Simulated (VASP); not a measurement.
# Two runs on Al

System: Al (Fm-3m, 1 atom in the cell).
Method of the first run: Kohn-Sham DFT of a periodic cell, BEEF-vdW, VASP PAW PBE potentials, recommended, no spin polarisation (VASP 6.6.1).

The structure derives from an entry of the Crystallography Open Database. 

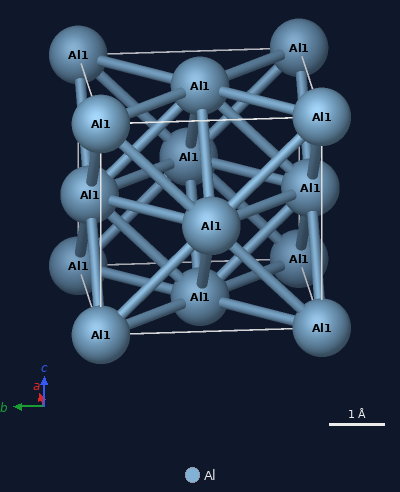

**Figure 1.** The structure as given in the input (ball-and-stick view of the cell 4 times as large as that of the calculation, set on its symmetry axes, seen at an oblique angle; atoms are numbered from 1 in the order of the input). Near neighbours in the crystal (not all of them lie inside the picture): Al has 12 Al at 2.86 Å.

INCAR, the first run:
```
ALGO = Fast
EDIFF = 1E-6
EDIFFG = -0.02
ENCUT = 600
GGA = BF
IBRION = 2
ISIF = 3
ISMEAR = -1
LASPH = T
LCHARG = F
LREAL = F
LUSE_VDW = T
LWAVE = F
NELM = 60
NSW = 40
PREC = Accurate
SIGMA = 0.05
ZAB_VDW = -1.8867
```

KPOINTS, the first run:
```
k-points
0
Gamma
  11 11 11
```

POSCAR, the first run:
```
Al
1.0
    0.0000000000      2.0248050000      2.0248050000
    2.0248050000      0.0000000000      2.0248050000
    2.0248050000      2.0248050000      0.0000000000
Al
1
Direct
    0.0000000000      0.0000000000      0.0000000000
```

Launched with:
```bash
cat potpaw_PBE.64/Al/POTCAR > POTCAR
mpirun -np 1 vasp_std > vasp.out
```

Hardware: 1 thread of Intel Xeon @ 2.90GHz (Ice Lake), 192 GiB of memory available, shared host.

OSZICAR and lines of OUTCAR (the first run):
```
N       E                     dE             d eps       ncg     rms          rms(c)
DAV:   1     0.144930641623E+00    0.14493E+00   -0.99169E+02   560   0.394E+02
DAV:   2    -0.253163413718E+01   -0.26766E+01   -0.25322E+01   720   0.331E+01
DAV:   3    -0.255389721511E+01   -0.22263E-01   -0.22260E-01   760   0.392E+00
DAV:   4    -0.255395999145E+01   -0.62776E-04   -0.62775E-04   760   0.211E-01
DAV:   5    -0.255396045591E+01   -0.46446E-06   -0.46541E-06   740   0.145E-02    0.163E+00
RMM:   6    -0.254417826468E+01    0.97822E-02   -0.14160E-03   560   0.410E-01    0.975E-01
RMM:   7    -0.253739860029E+01    0.67797E-02   -0.38853E-03   560   0.704E-01    0.103E-01
[...]
RMM:   2    -0.253877281174E+01    0.40766E-04   -0.11519E-04   560   0.108E-01    0.636E-02
RMM:   3    -0.253875082703E+01    0.21985E-04   -0.25935E-05   560   0.485E-02    0.190E-02
RMM:   4    -0.253875175214E+01   -0.92511E-06   -0.70757E-06   544   0.220E-02
   2 F= -.25387518E+01 E0= -.25367339E+01  d E =-.135581E-02
       N       E                     dE             d eps       ncg     rms          rms(c)
DAV:   1    -0.253880927551E+01   -0.58448E-04   -0.55080E-04   730   0.147E-01    0.347E-02
RMM:   2    -0.253880392318E+01    0.53523E-05   -0.23219E-06   480   0.168E-02    0.172E-02
RMM:   3    -0.253879774506E+01    0.61781E-05   -0.42581E-07   312   0.732E-03    0.143E-03
RMM:   4    -0.253879713628E+01    0.60879E-06   -0.99782E-08   293   0.318E-03
   3 F= -.25387971E+01 E0= -.25367790E+01  d E =-.140120E-02
[... from OUTCAR:]
  free energy    TOTEN  =        -2.53879714 eV
  energy without entropy =       -2.53476086  energy(sigma->0) =       -2.53677900
 E-fermi :   7.9457     XC(G=0): -10.4801     alpha+bet :-15.0576
  free  energy   TOTEN  =        -2.5387971363 eV
  energy  without entropy=       -2.5347608628  energy(sigma->0) =       -2.53677900
```

For the second run the input was changed thus:
```diff
-EDIFFG = -0.02
-GGA = BF
+GGA = CX
+AGGAC = 0.0
-NSW = 40
-ZAB_VDW = -1.8867
+NSW = 60
+EDIFFG = -0.01
-k-points
+Automatic mesh
```

How does the second run compare with the first run?

The total energies belong to different methods, so their difference says nothing on which is more stable or more accurate. The volume per atom goes from 16.30 to 16.38 Å³. The SCF takes 18 iterations over all geometry steps against 21.

OSZICAR and lines of OUTCAR (the second run):
```
N       E                     dE             d eps       ncg     rms          rms(c)
DAV:   1     0.543538197694E-01    0.54354E-01   -0.99334E+02   560   0.394E+02
DAV:   2    -0.262580147457E+01   -0.26802E+01   -0.25389E+01   725   0.332E+01
DAV:   3    -0.264848856243E+01   -0.22687E-01   -0.22684E-01   770   0.394E+00
DAV:   4    -0.264855000050E+01   -0.61438E-04   -0.61438E-04   750   0.205E-01
DAV:   5    -0.264855044081E+01   -0.44031E-06   -0.44126E-06   745   0.139E-02    0.152E+00
RMM:   6    -0.263981241843E+01    0.87380E-02   -0.95724E-04   560   0.320E-01    0.896E-01
RMM:   7    -0.263341087117E+01    0.64015E-02   -0.27544E-03   560   0.578E-01    0.134E-01
RMM:   8    -0.263342343677E+01   -0.12566E-04   -0.11582E-04   560   0.122E-01    0.277E-02
RMM:   9    -0.263342467969E+01   -0.12429E-05   -0.12742E-05   560   0.347E-02    0.104E-02
RMM:  10    -0.263342419884E+01    0.48085E-06   -0.23003E-06   521   0.150E-02
   1 F= -.26334242E+01 E0= -.26314029E+01  d E =-.263342E+01
       N       E                     dE             d eps       ncg     rms          rms(c)
DAV:   1    -0.263419195755E+01   -0.76728E-03   -0.11979E-02   740   0.695E-01    0.101E-01
RMM:   2    -0.263416098643E+01    0.30971E-04   -0.68798E-05   560   0.815E-02    0.408E-02
RMM:   3    -0.263413982221E+01    0.21164E-04   -0.18371E-05   560   0.379E-02    0.160E-02
RMM:   4    -0.263413951528E+01    0.30693E-06   -0.59411E-06   529   0.197E-02
   2 F= -.26341395E+01 E0= -.26321190E+01  d E =-.715316E-03
       N       E                     dE             d eps       ncg     rms          rms(c)
DAV:   1    -0.263416419029E+01   -0.24368E-04   -0.26025E-04   725   0.101E-01    0.218E-02
RMM:   2    -0.263416301473E+01    0.11756E-05   -0.11989E-06   387   0.119E-02    0.106E-02
RMM:   3    -0.263416193068E+01    0.10841E-05   -0.30057E-07   301   0.543E-03    0.134E-03
RMM:   4    -0.263416186412E+01    0.66554E-07   -0.69601E-08   287   0.249E-03
   3 F= -.26341619E+01 E0= -.26321413E+01  d E =-.737665E-03
[... from OUTCAR:]
  free energy    TOTEN  =        -2.63416186 eV
  energy without entropy =       -2.63012069  energy(sigma->0) =       -2.63214128
 E-fermi :   8.0870     XC(G=0): -10.2487     alpha+bet :-14.9844
  free  energy   TOTEN  =        -2.6341618641 eV
  energy  without entropy=       -2.6301206924  energy(sigma->0) =       -2.63214128
```

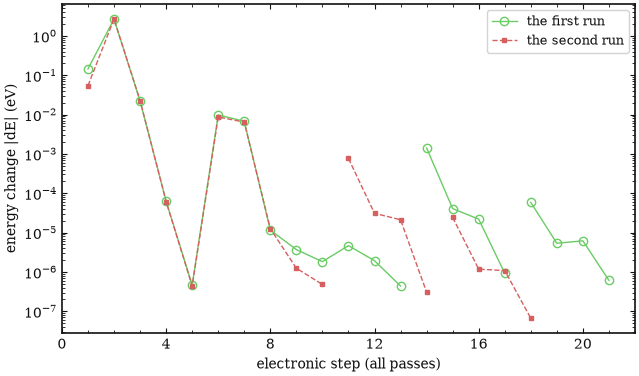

**Figure 2.** Convergence of the two runs: energy change |dE| against the electronic step. A break in a curve parts two SCF passes. The first run takes 21 steps in all, and the second run takes 18.

The two runs side by side:

| quantity | the first run | the second run |
| --- | --- | --- |
| outcome | converged | converged |
| free energy per atom (eV) | −2.5388 | −2.6342 |
| energy per atom, smearing taken to zero (eV) | −2.5368 | −2.6321 |
| gap on the mesh (eV) | 0.00 | 0.00 |
| pressure (GPa) | 0.02 | 0.00 |
| volume per atom (Å³) | 16.30 | 16.38 |
| largest force (eV/Å) | 0.000 | 0.000 |
| SCF iterations | 21 | 18 |
| irreducible k-points | 56 | 56 |

Of two timed runs behind this, the shorter took 38 s of wall time and the longer 43 s, on one MPI rank of Intel Xeon Platinum 8375C (Ice Lake). Among them: BEEF-vdW cell relaxation, 43 s. The machines were shared with other jobs.
